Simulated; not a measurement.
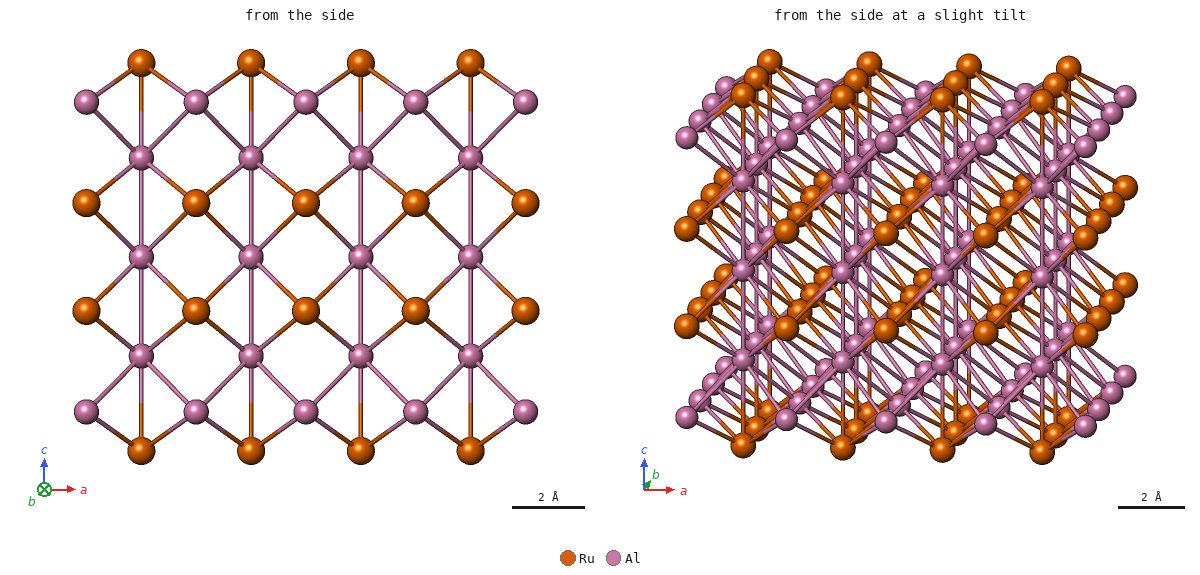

A ball-and-stick picture of a periodic slab, seen from the side and from the side at a slight tilt. The surface normal points up in side views; the vacuum is left out. 4×3 cells are drawn in the plane, with atoms at the edges repeated.

The cell holds 5 Al, 4 Ru. The slab was cut from bulk Al3Ru2 (I4/mmm).

### Which elements lie outermost on each side?

The top face ends in Ru, the bottom face in Ru. The two faces are alike.

### What is its extent along the surface normal?

About 11 Å from the lowest to the highest atom.

### Write the layer sequence, upper face first.

Nine planes: Ru / Al / Al / Ru / Al / Ru / Al / Al / Ru.

### Which lattice plane is parallel to the surface?

(0 0 1).

The cell started as a structure based on an entry of the Materials Project, from which, or from its relaxed cell, a slab was cut. The atoms were relaxed in a fixed cell with DFT PBEsol, scalar-relativistic, plane waves, PAW.

Time and hardware: the PBEsol relaxation behind this (9 atoms in its input) took 3.6 min on one thread of Intel Xeon at 2.5 GHz (Skylake/Cascade Lake), with a peak memory of 0.56 GiB. The host was shared with other jobs. The program was a development build.
